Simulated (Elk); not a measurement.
**Run report: NiSi, single-point calculation (part 2 of 2)**

Continued. System: NiSi (4 atoms in the cell). Method: DFT, PBE, all-electron APW+lo, Dirac cores, scalar-relativistic bands (Elk 11.2.3 (patched build)); R·Gmax 8, 10×9×6 k-mesh, collinear spins. The structure derives from an entry of the Crystallography Open Database. The run did not end well. It belongs to a series of runs on one base structure; here: equal xy, yz and zx shear strains of -1 %.

## File LINENGY.OUT
```
Species : 1 (Si), atom : 1
 APW functions :
  l = 0, energy derivative = 0 :   0.1500000000
  l = 1, energy derivative = 0 :   0.1500000000
  l = 2, energy derivative = 0 :   0.1500000000
  l = 3, energy derivative = 0 :   0.1500000000
  l = 4, energy derivative = 0 :   0.1500000000
  l = 5, energy derivative = 0 :   0.1500000000
  l = 6, energy derivative = 0 :   0.1500000000
  l = 7, energy derivative = 0 :   0.1500000000
  l = 8, energy derivative = 0 :   0.1500000000
  l = 9, energy derivative = 0 :   0.1500000000
  l = 10, energy derivative = 0 :   0.1500000000
 local-orbital functions :
  l.o. = 1, l = 0, energy derivative = 0 :   0.1500000000
  l.o. = 1, l = 0, energy derivative = 1 :   0.1500000000
  l.o. = 2, l = 1, energy derivative = 0 :   0.1500000000
  l.o. = 2, l = 1, energy derivative = 1 :   0.1500000000
  l.o. = 3, l = 2, energy derivative = 0 :   0.3000000000
  l.o. = 3, l = 2, energy derivative = 1 :   0.3000000000
  l.o. = 4, l = 2, energy derivative = 0 :   0.3000000000
  l.o. = 4, l = 2, energy derivative = 1 :   0.3000000000
  l.o. = 4, l = 2, energy derivative = 2 :   0.3000000000

Species : 1 (Si), atom : 2
 APW functions :
  l = 0, energy derivative = 0 :   0.1500000000
  l = 1, energy derivative = 0 :   0.1500000000
  l = 2, energy derivative = 0 :   0.1500000000
  l = 3, energy derivative = 0 :   0.1500000000
  l = 4, energy derivative = 0 :   0.1500000000
  l = 5, energy derivative = 0 :   0.1500000000
  l = 6, energy derivative = 0 :   0.1500000000
  l = 7, energy derivative = 0 :   0.1500000000
  l = 8, energy derivative = 0 :   0.1500000000
  l = 9, energy derivative = 0 :   0.1500000000
  l = 10, energy derivative = 0 :   0.1500000000
 local-orbital functions :
  l.o. = 1, l = 0, energy derivative = 0 :   0.1500000000
  l.o. = 1, l = 0, energy derivative = 1 :   0.1500000000
  l.o. = 2, l = 1, energy derivative = 0 :   0.1500000000
  l.o. = 2, l = 1, energy derivative = 1 :   0.1500000000
  l.o. = 3, l = 2, energy derivative = 0 :   0.3000000000
  l.o. = 3, l = 2, energy derivative = 1 :   0.3000000000
  l.o. = 4, l = 2, energy derivative = 0 :   0.3000000000
  l.o. = 4, l = 2, energy derivative = 1 :   0.3000000000
  l.o. = 4, l = 2, energy derivative = 2 :   0.3000000000

Species : 2 (Ni), atom : 1
 APW functions :
  l = 0, energy derivative = 0 :   0.1500000000
  l = 1, energy derivative = 0 :   0.1500000000
  l = 2, energy derivative = 0 :   0.1500000000
  l = 3, energy derivative = 0 :   0.1500000000
  l = 4, energy derivative = 0 :   0.1500000000
  l = 5, energy derivative = 0 :   0.1500000000
  l = 6, energy derivative = 0 :   0.1500000000
  l = 7, energy derivative = 0 :   0.1500000000
  l = 8, energy derivative = 0 :   0.1500000000
  l = 9, energy derivative = 0 :   0.1500000000
  l = 10, energy derivative = 0 :   0.1500000000
 local-orbital functions :
  l.o. = 1, l = 0, energy derivative = 0 :   0.1500000000
  l.o. = 1, l = 0, energy derivative = 1 :   0.1500000000
  l.o. = 2, l = 1, energy derivative = 0 :   0.1500000000
  l.o. = 2, l = 1, energy derivative = 1 :   0.1500000000
  l.o. = 3, l = 2, energy derivative = 0 :   0.1500000000
  l.o. = 3, l = 2, energy derivative = 1 :   0.1500000000
  l.o. = 4, l = 1, energy derivative = 0 :   0.1500000000
  l.o. = 4, l = 1, energy derivative = 0 :   -1.966787386
  l.o. = 5, l = 2, energy derivative = 0 :   0.1500000000
  l.o. = 5, l = 2, energy derivative = 0 :   0.3406346079
  l.o. = 6, l = 2, energy derivative = 0 :   0.1500000000
  l.o. = 6, l = 2, energy derivative = 1 :   0.1500000000
  l.o. = 6, l = 2, energy derivative = 2 :   0.1500000000

Species : 2 (Ni), atom : 2
 APW functions :
  l = 0, energy derivative = 0 :   0.1500000000
  l = 1, energy derivative = 0 :   0.1500000000
  l = 2, energy derivative = 0 :   0.1500000000
  l = 3, energy derivative = 0 :   0.1500000000
  l = 4, energy derivative = 0 :   0.1500000000
  l = 5, energy derivative = 0 :   0.1500000000
  l = 6, energy derivative = 0 :   0.1500000000
  l = 7, energy derivative = 0 :   0.1500000000
  l = 8, energy derivative = 0 :   0.1500000000
  l = 9, energy derivative = 0 :   0.1500000000
  l = 10, energy derivative = 0 :   0.1500000000
 local-orbital functions :
  l.o. = 1, l = 0, energy derivative = 0 :   0.1500000000
  l.o. = 1, l = 0, energy derivative = 1 :   0.1500000000
  l.o. = 2, l = 1, energy derivative = 0 :   0.1500000000
  l.o. = 2, l = 1, energy derivative = 1 :   0.1500000000
  l.o. = 3, l = 2, energy derivative = 0 :   0.1500000000
  l.o. = 3, l = 2, energy derivative = 1 :   0.1500000000
  l.o. = 4, l = 1, energy derivative = 0 :   0.1500000000
  l.o. = 4, l = 1, energy derivative = 0 :   -1.966787386
  l.o. = 5, l = 2, energy derivative = 0 :   0.1500000000
  l.o. = 5, l = 2, energy derivative = 0 :   0.3406346079
  l.o. = 6, l = 2, energy derivative = 0 :   0.1500000000
  l.o. = 6, l = 2, energy derivative = 1 :   0.1500000000
  l.o. = 6, l = 2, energy derivative = 2 :   0.1500000000
```

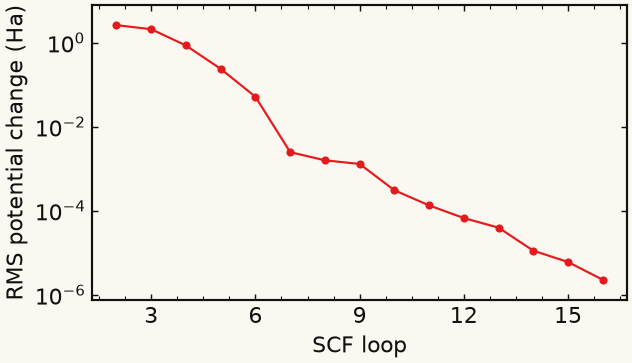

Fig. 1: Convergence of the self-consistent field: RMS potential change against the SCF loop. The run ended after 16 loops.

The run was set up as follows.

## Input (elk.in)
```
tasks
  0
  110
  115
  21

xctype
  20

rgkmax
  8.0

gmaxvr
  16.0

lmaxapw
  10

lmaxo
  7

lmaxi
  3

nrmtscf
  2.0

nempty
  8

epspot
  1e-06

epsengy
  1e-05

maxscl
  120

hmaxvr
  6.0

lradstp
  4

swidth
  0.002

reducebf
  0.5

spinpol
  .true.

tforce
  .true.

sppath
  './'

avec
  5.71948288331 -0.02859741442 -0.02859741442
  -0.03093009234 6.18601846896 -0.03093009234
  -0.04438739900 -0.04438739900 8.87747979922

atoms
  2
  'Si.in'
  2
  0.500000000000 0.500000000000 0.842300000000   0.000 0.000 0.000
  0.000000000000 0.000000000000 0.157700000000   0.000 0.000 0.000
  'Ni.in'
  2
  0.500000000000 0.500000000000 0.344220000000   0.000 0.000 -0.500
  0.000000000000 0.000000000000 0.655780000000   0.000 0.000 -0.500

ngridk
  10 9 6

plot1d
  9 40
  0.0000000000 0.0000000000 0.0000000000
  -0.0000000000 0.0000000000 -0.5000000000
  -0.0000000000 -0.5000000000 0.0000000000
  0.0000000000 0.0000000000 0.0000000000
  -0.5000000000 0.0000000000 0.0000000000
  -0.5000000000 0.5000000000 0.5000000000
  0.0000000000 0.0000000000 0.0000000000
  -0.5000000000 0.5000000000 -0.0000000000
  -0.5000000000 0.0000000000 0.5000000000
```

## Species file Si.in
```
 'Si'                                       : spsymb
 'silicon'                                  : spname
  -14.0000                                  : spzn
   51196.73458                              : spmass
  0.534522E-06    1.9400    46.0261    400    : rminsp, rmt, rmaxsp, nrmt
   7                                        : nstsp
   1   0   1   2.00000  T                   : nsp, lsp, ksp, occsp, spcore
   2   0   1   2.00000  T
   2   1   1   2.00000  T
   2   1   2   4.00000  T
   3   0   1   2.00000  F
   3   1   1   1.00000  F
   3   1   2   1.00000  F
   1                                        : apword
    0.1500   0  F                           : apwe0, apwdm, apwve
   0                                        : nlx
  3    : nlorb
   0   2                                    : lorbl, lorbord
    0.1500   0  F                           : lorbe0, lorbdm, lorbve
    0.1500   1  F
   1   2                                    : lorbl, lorbord
    0.1500   0  F                           : lorbe0, lorbdm, lorbve
    0.1500   1  F
   2   2
    0.3000   0  F
    0.3000   1  F
```

## Species file Ni.in
```
 'Ni'                                       : spsymb
 'nickel'                                   : spname
  -28.0000                                  : spzn
   106991.5231                              : spmass
  0.377964E-06    2.1200    41.5377    500    : rminsp, rmt, rmaxsp, nrmt
  10                                        : nstsp
   1   0   1   2.00000  T                   : nsp, lsp, ksp, occsp, spcore
   2   0   1   2.00000  T
   2   1   1   2.00000  T
   2   1   2   4.00000  T
   3   0   1   2.00000  T
   3   1   1   2.00000  F
   3   1   2   4.00000  F
   3   2   2   4.00000  F
   3   2   3   4.00000  F
   4   0   1   2.00000  F
   1                                        : apword
    0.1500   0  F                           : apwe0, apwdm, apwve
   0                                        : nlx
   5                                        : nlorb
   0   2                                    : lorbl, lorbord
    0.1500   0  F                           : lorbe0, lorbdm, lorbve
    0.1500   1  F
   1   2                                    : lorbl, lorbord
    0.1500   0  F                           : lorbe0, lorbdm, lorbve
    0.1500   1  F
   2   2                                    : lorbl, lorbord
    0.1500   0  F                           : lorbe0, lorbdm, lorbve
    0.1500   1  F
   1   2                                    : lorbl, lorbord
    0.1500   0  F                           : lorbe0, lorbdm, lorbve
   -2.5905   0  T
   2   2                                    : lorbl, lorbord
    0.1500   0  F                           : lorbe0, lorbdm, lorbve
   -0.3317   0  T
```

Run as:
```bash
OMP_NUM_THREADS=1 elk
```

## Outcome

| quantity | value |
| --- | --- |
| outcome | stopped at the time limit |
| space group (tolerance 0.01 Å) | P-1 (2) |
| hardware | 1 thread of Intel Xeon (Sapphire Rapids), 64 GiB of memory available, shared host |
| wall time | 17 min |
| peak memory | 0.27 GiB |

## Diagnosis

The run was cut off by its time limit, so the output is incomplete.
